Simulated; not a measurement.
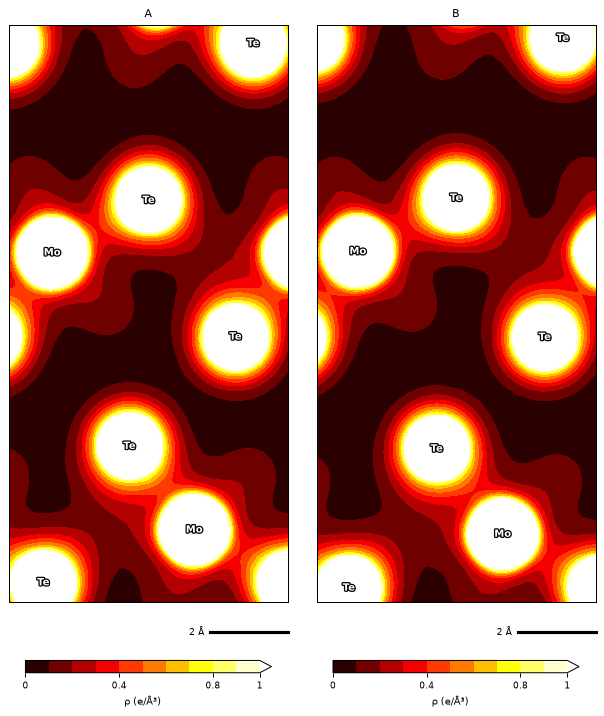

Te$_{2}$Mo. The valence electron density of two cells that differ in size, on the (010) plane of each (indices in the axes of the calculation cell), at one length scale and on one colour scale; one has 25.3 and the other 26.8 Å³ an atom.

Computed with Kohn-Sham DFT of a periodic cell, PBE with D3(BJ), built-in PAW.

In a PAW calculation such maps are meaningful between the atoms, not at the nuclei.

Which is the denser cell? Describe the effect of the change.

Panel A is the smaller cell, by 6 % in volume. From the larger cell to the smaller, Te–Mo goes from 2.76 to 2.71 Å, and the density at its midpoint from 0.4 to 0.43 e/Å³; the pressure goes from −6 to −0.8 GPa.

Time and hardware: of two timed runs behind this (PBE+D3(BJ) single point), the shorter took 20 s of wall time and the longer 23 s, on 2 threads of Intel Xeon 6975P-C (Granite Rapids). Shared hosts; development build.
